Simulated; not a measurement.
A series of calculations on ZrAu2

Part 1: Relaxation

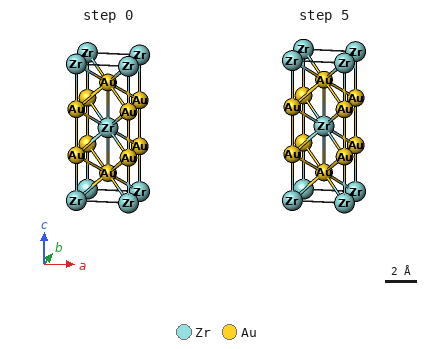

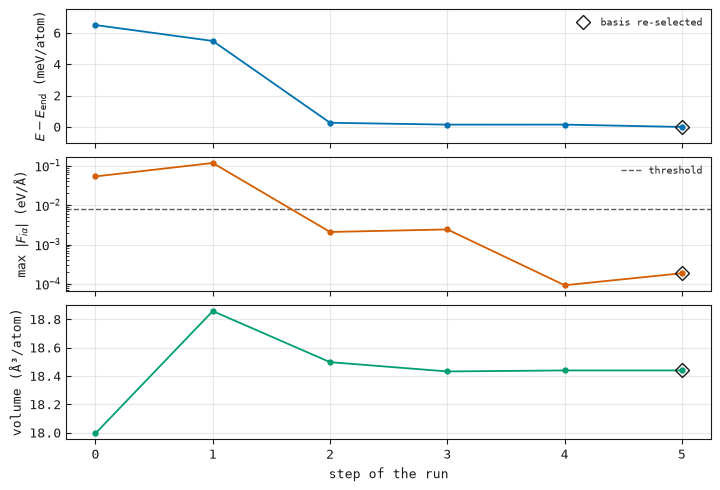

First and last geometry of a relaxation of a crystal of ZrAu₂ (set up in I4/mmm), with the history of the run. Style: ball-and-stick. Shown: the cell of the calculation, slightly off an axis.

Case: biaxial strain in the a-b plane of -4.0 %; c and atoms relaxed.

Theory: DFT PBE, scalar-relativistic, plane waves, PAW. Set-up: plane-wave cutoff 420 eV; k-point mesh 10 × 10 × 4; occupations gaussian; smearing width 0.1 eV; no spin polarisation; cell relaxed at fixed a, b, gamma; force threshold 0.008 eV/Å; at most 40 steps.

**Did the run converge, and what did it change?**

It converged. The largest moves relative to the cell, 0.004 Å, are those of Au atoms. Zr stays in place. The drawn cell changes as follows: a = b unchanged at 3.451 Å, c 9.064 → 9.288 Å (+2.5 %); the volume changes by +2.5 %. Near-neighbour distances that change, for instance: Au–Au 3.054 → 3.138 Å, Au–Zr 3.005 → 3.075 Å, Au–Zr 2.879 → 2.901 Å, Au–Au 2.853 → 2.868 Å. The space group stays I4/mmm (No. 139). After 4 accepted moves (5 points after the start) the energy has fallen by 6.5 meV per atom. Largest force component: 0.054 eV/Å at the start, 0.00019 eV/Å at the end. Pressure: 9.45 GPa at the start and 5.17 GPa at the end. The SCF was repeated once at an unchanged geometry on a basis and grid sized afresh for the cell, which shifted the energy by 0.1 meV per atom at most. The run took of the order of 2.1 core-minutes on a shared host.

Part 2: Relaxation

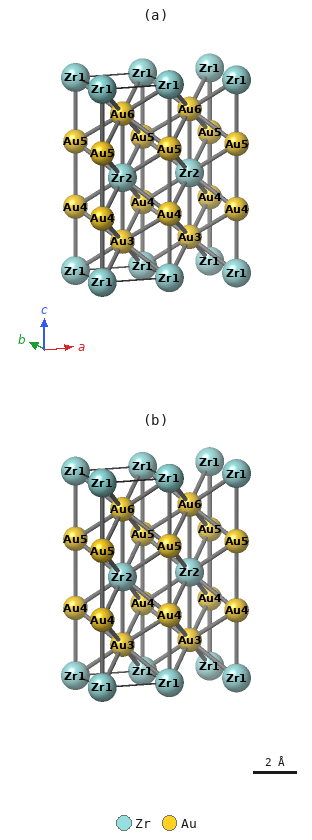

The structure of solid ZrAu2 (set up in I4/mmm) before (top) and after (bottom) a relaxation, at one scale.

The picture is a ball-and-stick view of the cell of the calculation, repeated 2 × 1 × 1 with one cell outlined, seen slightly off an axis.

Case: biaxial strain in the a-b plane of -6.0 %; c and atoms relaxed.

Level of theory: DFT PBE, scalar-relativistic, plane waves, PAW.

The input:
```yaml
crystal:
  lattice:
    - [3.3795213585, 0.0, 0.0]
    - [0.0, 3.3795213585, 0.0]
    - [0.0, 0.0, 9.1703397946]
  atoms:
    - { symbol: Zr, position: [0.0, 0.0, 0.0] }
    - { symbol: Zr, position: [0.5, 0.5, 0.5] }
    - { symbol: Au, position: [0.5, 0.5, 0.1689296363] }
    - { symbol: Au, position: [0.0, 0.0, 0.3310703637] }
    - { symbol: Au, position: [0.0, 0.0, 0.6689296363] }
    - { symbol: Au, position: [0.5, 0.5, 0.8310703637] }
basis:
  ecutwfc: 420
kpoints:
  mp_grid: { grid: [10, 10, 4] }
hamiltonian:
  xc: pbe
scf:
  occupations: { method: gaussian, width: 0.1 }
output:
  forces: true
  stress: true
  eigenvalues: true
relax:
  adjacent_minimum: "off"
  f_tol: 0.008
  max_steps: 40
  cell: { stress_tol: 0.05, fix: [a, b, gamma] }
```

> What changed between the two?

The atoms keep their places relative to the cell (all moves are under 0.005 Å). The drawn cell changes as follows: a = b unchanged at 3.380 Å, c 9.170 → 9.710 Å (+5.9 %); the volume changes by +5.9 %. Near-neighbour distances that change, for instance: Au3–Au6 3.098 → 3.282 Å, Zr1–Au4 3.036 → 3.214 Å, Zr1–Au3 2.848 → 2.899 Å, Au3–Au4 2.815 → 2.861 Å. The space group stays I4/mmm (No. 139). Over 3 accepted moves (4 points after the start) the energy falls by 28.3 meV per atom. The largest force component goes from 0.055 to 0.00073 eV/Å. The pressure goes from 15.90 to 5.37 GPa. At 1 point the geometry stayed and the basis and grid were re-selected for the new cell (energy shift of 0.4 meV per atom at most each time). The run took of the order of 100 core-seconds on a shared host.

Part 3: Series

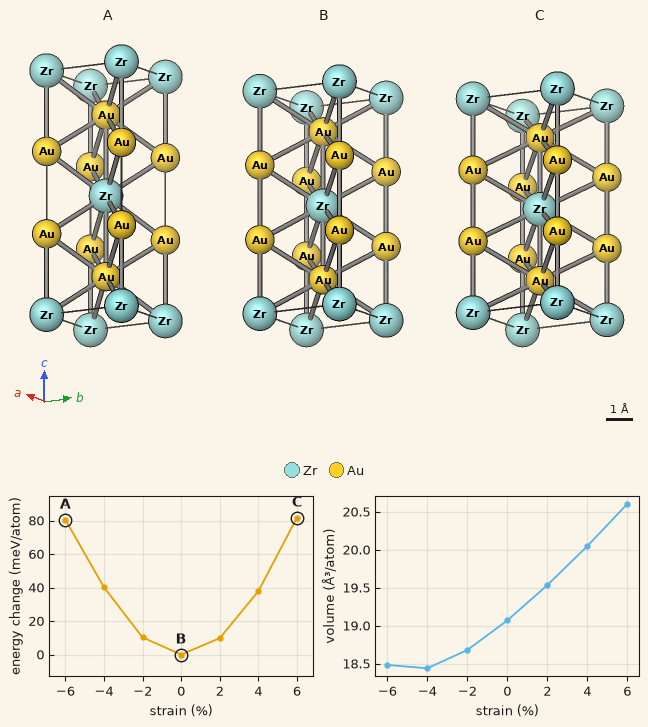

Members of a series of calculations on solid ZrAu2 (set up in I4/mmm), marked on the first curve. A ball-and-stick model of the cell of the calculation, seen from a free direction.

The calculation used DFT PBE, scalar-relativistic, plane waves, PAW. Settings: plane-wave cutoff 420 eV; k-point mesh 10 × 10 × 4; occupations gaussian; smearing width 0.1 eV; no spin polarisation.

### Which kind of strain is it, and how does the structure respond?

Biaxial strain in the a–b plane, c and atoms relaxed. A (strain −6.0 %): energy change 80.5 meV/atom, volume 18.48 Å³ per atom. B (strain 0.0 %): energy change 0.0 meV/atom, volume 19.07 Å³ per atom. C (strain 6.0 %): energy change 81.7 meV/atom, volume 20.60 Å³ per atom. The rest compares A with C. The volume changes by +11.5 %, with a = b 3.380 → 3.811 Å (+12.8 %), c 9.710 → 8.512 Å (−12.3 %). Some distances before and after: Au–Au 3.282 → 2.829 Å, Au–Zr 3.214 → 2.841 Å, Au–Au 2.861 → 3.049 Å.
